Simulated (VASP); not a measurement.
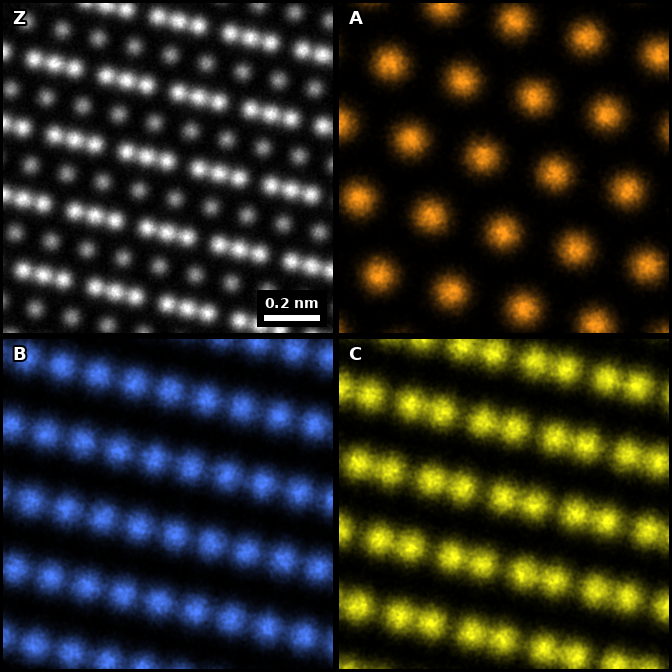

MnCrAs (P4/nmm, No. 129) along [221]. Panel Z: Simulation: incoherent imaging, intensity Z^1.8 per atom, probe width 0.50 Å, thin sample. The probe carries 25 % of its weight in a tail 2.5 times as wide. Shot noise was added. The other panels are simulated element maps (the number of atoms of one element along the beam, blurred by 0.9 Å, with counting noise; each on its own scale, no channelling). Structure used: coordinates from a relaxation with VASP, VASP Kohn-Sham DFT of a periodic cell, PBE, VASP PAW PBE potentials, minimal.

```cif
data_structure
_symmetry_space_group_name_H-M 'P4/nmm:1'
_symmetry_Int_Tables_number 129
_cell_length_a 3.5722
_cell_length_b 3.5722
_cell_length_c 6.3688
_cell_angle_alpha 90.000
_cell_angle_beta 90.000
_cell_angle_gamma 90.000
_cell_volume 81.27
loop_
_atom_site_label
_atom_site_type_symbol
_atom_site_symmetry_multiplicity
_atom_site_Wyckoff_symbol
_atom_site_fract_x
_atom_site_fract_y
_atom_site_fract_z
_atom_site_occupancy
As1 As 2 c 0.00000 0.50000 0.73526 1
Mn1 Mn 2 a 0.00000 0.00000 0.00000 1
Cr1 Cr 2 c 0.00000 0.50000 0.35491 1
```

Q: Which element does each lettered map show?

A: Cr, B: Mn, C: As. The projected cell (2.69 × 2.86 Å, 118°) holds 5 columns: 2 of As, 2 of Mn and 1 of Cr. No column is shared by two of the mapped elements.

Timing: the PBE cell relaxation behind this (6 atoms in its input) needed 25 min on one MPI rank of AMD EPYC 9R45 (Zen 5). Command: `mpirun -np 1 vasp_std > vasp.out`. The host was shared with other jobs.
